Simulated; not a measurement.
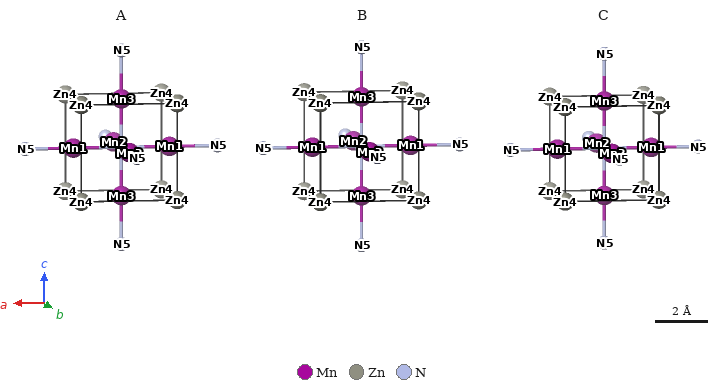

3 geometries from one relaxation of a crystal of Mn3ZnN (set up in Pm-3m) (coarse preliminary run), in shuffled order. A ball-and-stick model of the cell of the calculation, seen from a free direction.

Theory: DFT PBEsol, scalar-relativistic, plane waves, PAW. (plane-wave cutoff 420 eV; k-point mesh 6 × 6 × 6; occupations gaussian; smearing width 0.1 eV; collinear spin; cell and atoms relaxed; force threshold 0.05 eV/Å; at most 80 steps)

### Order the frames from highest to lowest energy.

B, A, C. They are steps 0, 1, 7, at +0.586 eV per cell of the calculation, +0.186 eV per cell of the calculation relative to the last. Over 4 accepted moves (7 points after the start) the energy falls by 0.586 eV per cell of the calculation. All forces vanish by symmetry, so only the cell relaxes. Pressure: −17.82 GPa at the start and −0.04 GPa at the end. The line search rejected the trial step at point 2 of the run, counted from 0. At 2 points the geometry stayed and the basis and grid were re-selected for the new cell (energy shift of 6.3 meV per cell of the calculation at most each time). The atoms keep their places relative to the cell (all moves are under 0.005 Å). Cell: a = b = c 3.902 → 3.726 Å (−4.5 %). Volume −12.9 %. Among the contacts that change: Mn1–Mn2 2.759 → 2.635 Å, Mn1–N5 1.951 → 1.863 Å. The space group stays Pm-3m (No. 221). The run took 74 s on 1 thread of Arm Neoverse V1, on a shared host, peak memory 0.44 GiB.
